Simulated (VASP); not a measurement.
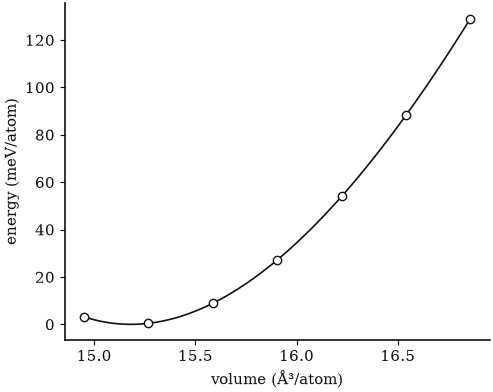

The figure shows the energy against volume.

Calculation (VASP 6.6.1): plane-wave DFT, no spin polarisation; energies at scaled volumes of the given cell, shape and fractions fixed, counted from the fit's minimum, third-order Birch-Murnaghan fit. Level: PBEsol.

Question: For which of these solids was it computed?
A. W, Im-3m (No. 229)
B. Bi, R-3m (No. 166)
C. WC, Fm-3m (No. 225)
D. Pt, Im-3m (No. 229)

Answer: D, Pt: energy from 0 meV/atom to 129 meV/atom, V0 15.18 Å³/atom, B0 279 GPa. The others give: Bi, energy from 0.26 meV/atom to 21.69 meV/atom, V0 34.83 Å³/atom, B0 49.8 GPa; W, energy from 0.83 meV/atom to 64.68 meV/atom, V0 15.73 Å³/atom, B0 320 GPa; WC, energy from 0.26 meV/atom to 80.95 meV/atom, V0 10.28 Å³/atom, B0 390 GPa.

For Bi, limits of the calculation: spin-orbit coupling left out, heavy elements; the atomic fractions, and in a volume scan the shape, are frozen while scaling, which makes layered, chain and framework solids too stiff.

For Pt, limits of the calculation: spin-orbit coupling left out, heavy elements.

Wall times: PBEsol single point (4 runs), 10 to 34 s each; PBEsol equation of state (23 runs), 7.3 s to 4 min each. They ran on one MPI rank of various AMD EPYC and Intel Xeon processors. Launch command: `mpirun -np 1 vasp_std > vasp.out`. This isn't a like-for-like benchmark. The hosts were shared with other jobs.
